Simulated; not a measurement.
# A point defect in SiO2: what the electrons do

Supercell: a = 9.50 Å, b = 9.50 Å, c = 10.06 Å, α = 118.17°, β = 118.17°, γ = 90.00°.

Level of theory: DFT PBE, scalar-relativistic, plane waves, PAW.

Core electrons are frozen (PAW), so the maps are meaningful between the atoms, not at the nuclei.

### 1. The defect

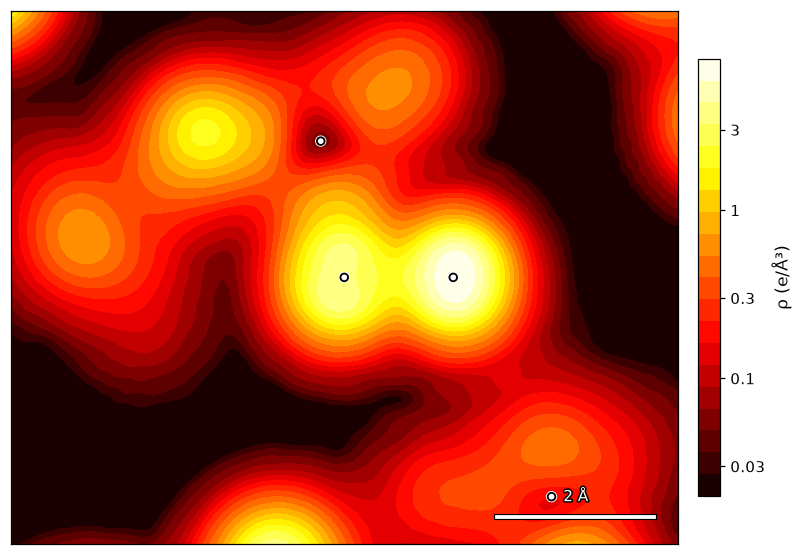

A point defect in SiO2, in a 48-site supercell (relaxed): valence pseudo-density, on a plane through the defect site (centre) and two of its neighbours; periodic copies of the defect may show near the edges. Circles mark nuclei.

Host space group I-42d; k mesh 2×2×2, Gaussian smearing of 0.05 eV; spin-polarised. The whole host distorts in the relaxation (its database cell isn't a minimum at this level), so more than the defect changes. Periodic copies of the defect are only 9.5 Å apart, so its states may overlap. The defect started at one place with small seeded moments; other sites and spin states weren't tried.

Which defect is it: interstitial N, an oxygen vacancy or a silicon vacancy?

Answer. Interstitial N: the cell holds an extra atom off the host sites. Counted by group (filled d shells left out), the cell holds 5 valence electrons more than the perfect one.

### 2. Spin

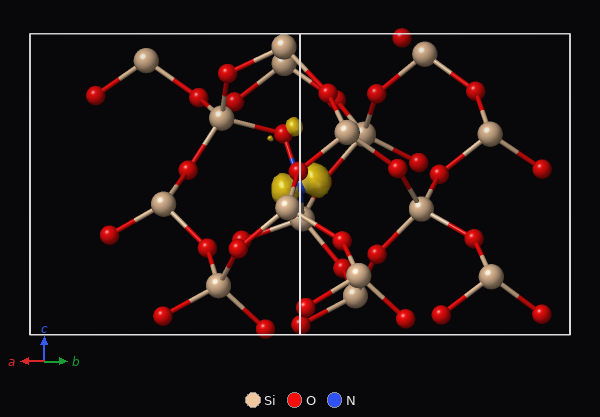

*Interstitial N in SiO2 (48-site supercell, relaxed). Spin density (up less down): yellow surfaces at +0.3, none at −0.3 e/Å³, in the supercell (defect at the centre) seen along [110].*

What does the spin density show?

Answer. The supercell carries 1.0 μB.
- The unpaired spin is localised: over 95 % of it stands above the even share that like atoms far from the site hold, and about 90 % lies on the two atoms within 1.7 Å of the site, out of 49. The largest shares are on the N atom at the site (75 %) and one O atom 1.4 Å from the site (20 %).
- Shares are sums over atomic cells sized by the Bader volumes, so neighbours' cells catch the tails of the central atom's orbitals, and their own moments can be near zero or opposite.

### 3. States near the Fermi level

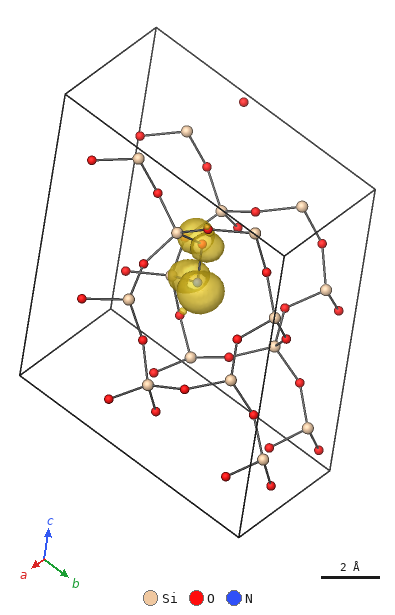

*Interstitial N in SiO2 (48-site supercell, relaxed). Density of the Kohn–Sham states between −0.68 and −0.61 eV from the Fermi level (set midway between the highest filled and lowest empty level), scaled to one electron: yellow surface at 0.04 1/Å³, in the supercell (defect at the centre) seen slightly off an axis.*

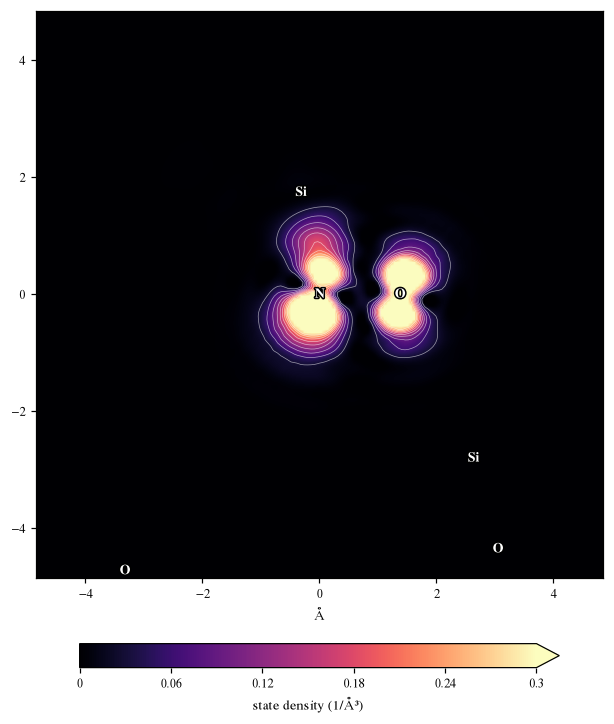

Also shown: a map on a plane through the defect site (centre) and two of its neighbours; periodic copies of the defect may show near the edges.

Describe this state.

Answer. The state is localised: over 95 % of it stands above the even share that like atoms far from the site hold, and about 85 % lies on the two atoms within 1.7 Å of the site, out of 49. The largest shares are on the N atom at the site (50 %) and one O atom 1.4 Å from the site (30 %). Shares are sums over atomic cells sized by the Bader volumes. Projected on a minimal set of atomic orbitals, a measure other than the cells, its character is N 2p (50 %) and O 2p (40 %). The window holds 1 spin-orbital, filled, all of one spin. The perfect supercell's gap on this k mesh is 6.0 eV (semilocal functionals narrow gaps, and a coarse mesh can miss the band edges).

### 4. Another window

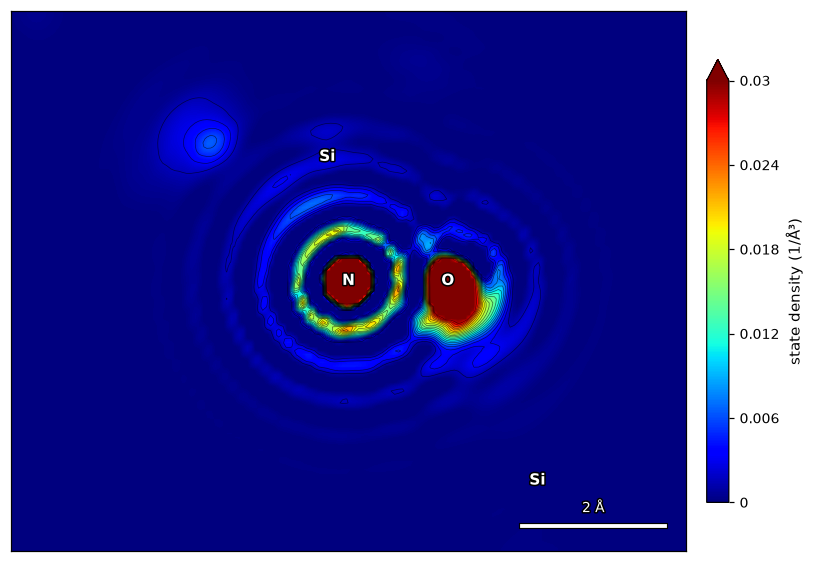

Interstitial N in SiO2 (48-site supercell, relaxed). Density of the Kohn–Sham states between +0.61 and +0.68 eV from the Fermi level (set midway between the highest filled and lowest empty level), scaled to one electron: a map on a plane through the defect site (centre) and two of its neighbours; periodic copies of the defect may show near the edges.

Describe this state.

Answer. The state is localised: over 95 % of it stands above the even share that like atoms far from the site hold, and about 85 % lies on the two atoms within 1.7 Å of the site, out of 49. The largest shares are on the N atom at the site (65 %) and one O atom 1.4 Å from the site (20 %).
Shares are sums over atomic cells sized by the Bader volumes.
Projected on a minimal set of atomic orbitals, a measure other than the cells, its character is N 2p (75 %) and O 2p (20 %).
The window holds 1 spin-orbital, empty, all of one spin.
The perfect supercell's gap on this k mesh is 6.0 eV (semilocal functionals narrow gaps, and a coarse mesh can miss the band edges).

### 5. Changing the charge

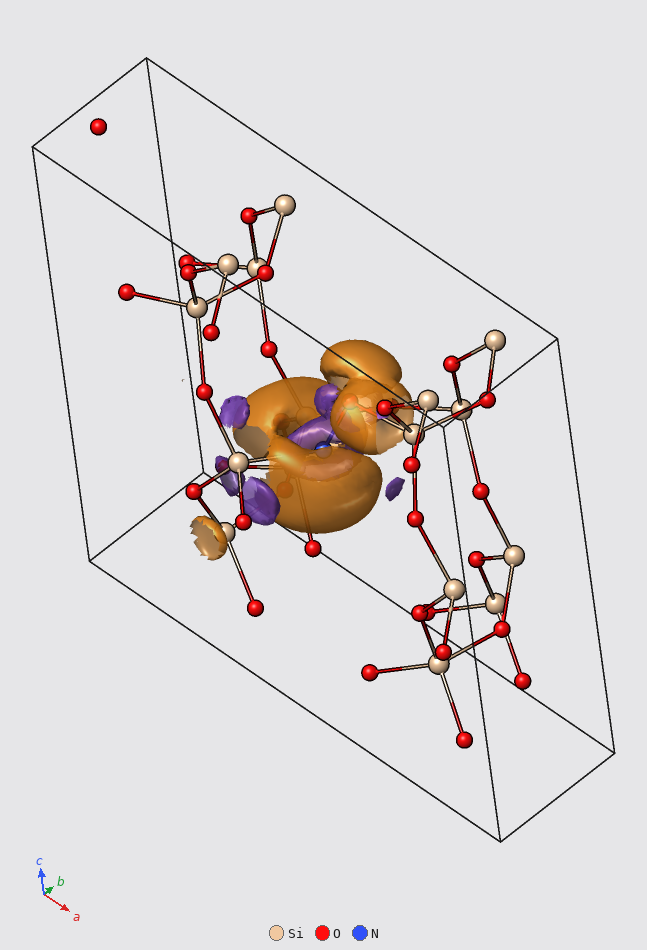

*Interstitial N in SiO2 (48-site supercell, charge −1 at the neutral defect's positions). Change of density from the neutral defect, for each electron added, positive where density is gained: orange surfaces at +0.02 and purple ones at −0.02 1/Å³, in the supercell (defect at the centre) seen slightly off an axis (the regions close to the nuclei are left out). Cores are masked to 0.8 Å (Si), 0.6 Å (O) and 0.6 Å (N).*

Host space group I-42d; k mesh 2×2×2, Gaussian smearing of 0.05 eV; spin-polarised; the charge is compensated by a uniform background, with no correction for the cell's size. The whole host distorts in the relaxation (its database cell isn't a minimum at this level), so more than the defect changes. The N atom has relaxed 1.4 Å away from where it was put; distances are from its end position. Periodic copies of the defect are only 9.5 Å apart, so its states may overlap. The defect started at one place with small seeded moments; other sites and spin states weren't tried.

Where does the charge come from or go?

Answer. The map is the change of the whole density, so it holds the host's screening as well as the carrier: about 60 % of it stands above the even share that like atoms far from the site hold, and about 50 % lies on the two atoms within 1.7 Å of the site, out of 49. The largest shares are on the N atom at the site (40 %) and one O atom 1.4 Å from the site (15 %). Shares are sums over atomic cells sized by the Bader volumes. The moment goes from 1.0 to 0.0 μB. The moment changes by about one μB, so the electron added is of one spin; this alone doesn't say whether it belongs to the defect or to a host band.

Run times: 3.7 min (neutral defect), 10 s (perfect supercell), 53 s (state densities) and 3.6 min (charged defect), on 4 threads of Arm Neoverse V1 (shared host).
